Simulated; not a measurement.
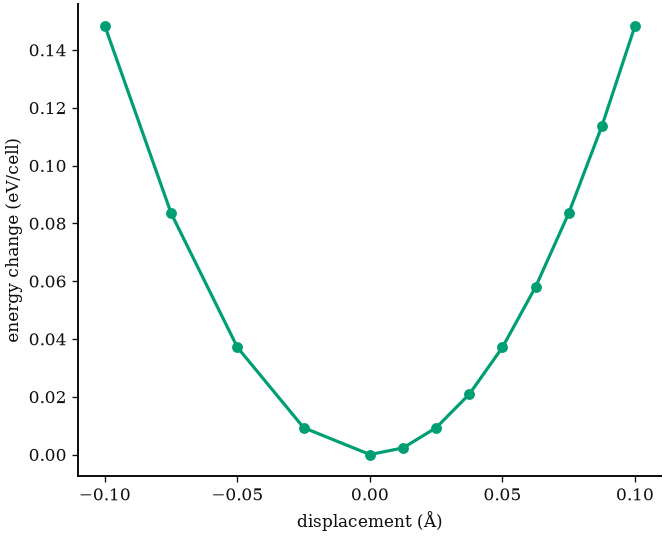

The picture above shows the energy change against displacement for WSe₂, space group P-6m2 (No. 187).

Structure:
```xyz
3
Lattice="3.2703 0.0000 0.0000 -1.6351 2.8321 0.0000 0.0000 0.0000 16.6612" Properties=species:S:1:pos:R:3 pbc="T T T"
W     0.0000    0.0000    0.0000
Se    0.0000    1.8881    1.6728
Se    0.0000    1.8881   14.9884
```

How it was computed, with an electronic-structure code: all atoms of one element of a crystal moved along a line, all else fixed, by plane-wave density functional theory with PAW datasets, free energies less that of the undisturbed cell, pressure positive in compression; scalar-relativistic. Level: PBEsol, no spin polarisation.

wave cutoff 420 eV; k mesh 12×12×2; occupations Gaussian; smearing width 0.05 eV; k shift (0, 0, 0) (mesh steps); start relaxed; moved element W; direction (0, 0, 1) (Cartesian unit vector).

The points at displacement −0.075, −0.025, 0.05 and 0.1 follow from computed ones by symmetry.

From this curve and the settings, what does the calculation give for the force along the direction (sum over moved atoms), pressure and gap on the k mesh at the same points?

The force along the direction (sum over moved atoms) falls from 2.96 eV/Å at displacement −0.1000 Å to −2.96 eV/Å at 0.1000 Å, and changes sign near 0.000 Å. The pressure goes from 0.338 GPa at displacement −0.1000 Å to 0.338 GPa at 0.1000 Å, not monotonically, with a low of −0.004 GPa at 0.0000 Å. The gap on the k mesh stays open and runs from 1.625 eV at displacement −0.1000 Å to 1.625 eV at 0.1000 Å, with its largest value, 1.687 eV, at 0.0000 Å.

```
displacement (Å)  force along the direction (sum over moved atoms) (eV/Å)  pressure (GPa)  gap on the k mesh (eV)
         -0.1000                                                     2.96           0.338                   1.625
         -0.0750                                                     2.22           0.189                   1.649
         -0.0500                                                     1.48           0.081                   1.669
         -0.0250                                                     0.74           0.017                   1.682
          0.0000                                                     0.00          -0.004                   1.687
          0.0125                                                    -0.37           0.001                   1.686
          0.0250                                                    -0.74           0.017                   1.682
          0.0375                                                    -1.11           0.044                   1.676
          0.0500                                                    -1.48           0.081                   1.669
          0.0625                                                    -1.85           0.130                   1.659
          0.0750                                                    -2.22           0.189                   1.649
          0.0875                                                    -2.59           0.258                   1.637
          0.1000                                                    -2.96           0.338                   1.625
```

Run times: 9 of the runs behind this (PBEsol single point; inputs of 3 atoms) needed 5.9 to 31 s of wall time each (median 20 s), on 1 to 2 threads of Arm Neoverse V2 or Intel Xeon at 2.5 GHz (Skylake/Cascade Lake). Launch command of the longest: `dft run input.yaml --threads 1 --pin off --max-ram 2560MiB --backend cpu --events-out ev --progress --plain --runs-dir out`. The hosts were shared, and the program was a development build.
